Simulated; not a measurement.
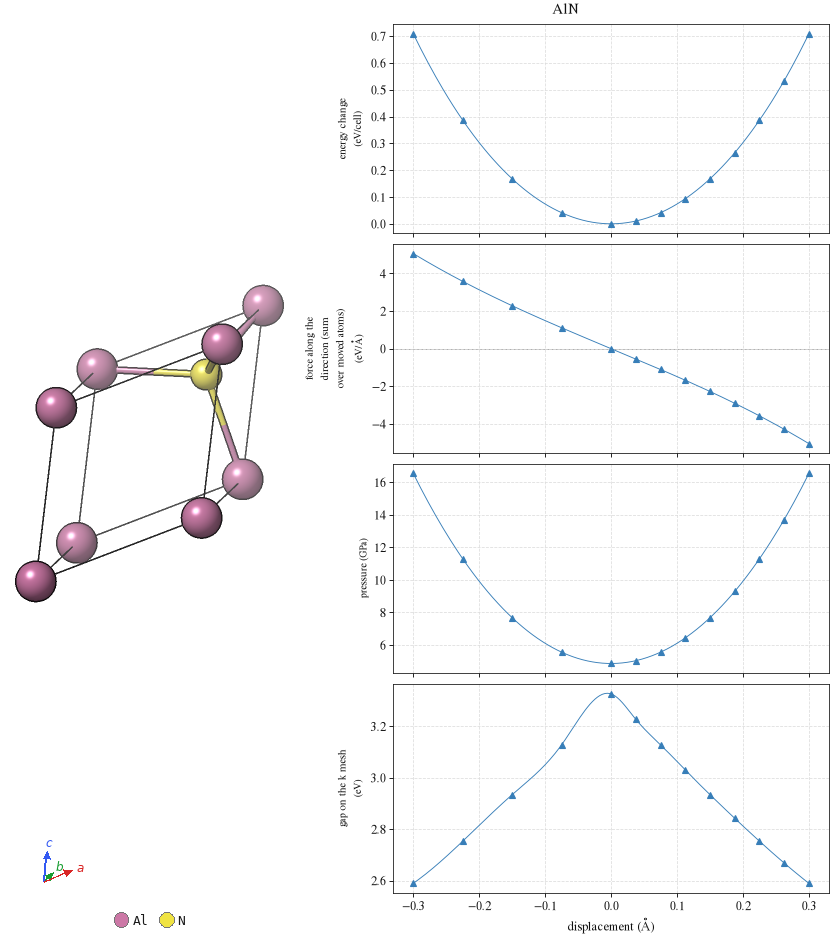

The picture above shows the energy change, force along the direction (sum over moved atoms), pressure and gap on the k mesh against displacement for AlN, space group F-43m (No. 216). The cell is drawn beside the plot.

The given structure:
```
CELL_PARAMETERS angstrom
0.00000 2.18399 2.18399
2.18399 0.00000 2.18399
2.18399 2.18399 0.00000
ATOMIC_POSITIONS crystal
Al 0.00000 0.00000 0.00000
N 0.75000 0.75000 0.75000
```

How it was computed, with an electronic-structure code: all atoms of one element of a crystal moved along a line, all else fixed, by plane-wave density functional theory with PAW datasets, free energies less that of the undisturbed cell, pressure positive in compression; scalar-relativistic. Level: PBE, no spin polarisation.

wave cutoff 420 eV; k mesh 10×10×10; occupations Gaussian; smearing width 0.05 eV; k shift (0, 0, 0) (mesh steps); start as given; moved element Al; direction (0, −0.7071, −0.7071) (Cartesian unit vector).

The points at displacement −0.225, −0.075, 0.15 and 0.3 follow from computed ones by symmetry.

### Is the starting structure at a minimum along this coordinate?

Yes: the energy rises on both sides of the starting structure, which is therefore a minimum along this path.

### Read off the course of the force along the direction (sum over moved atoms).

It falls from 5.1 eV/Å at displacement −0.3000 Å to −5.1 eV/Å at 0.3000 Å, and changes sign near 0.000 Å.

Note: reference crystal is not relaxed.

Cost: 9 of the runs behind this (PBE single point; inputs of 2 atoms) took 0.73 to 6 s of wall time each (median 5.6 s), on one thread of Arm Neoverse V1 or Intel Xeon 6975P-C (Granite Rapids). Launch command: `dft run input.yaml --threads 1 --pin off --max-ram 2560MiB --backend cpu --events-out ev --progress --plain --runs-dir out`. The hosts were shared with other jobs. The program was a development build.
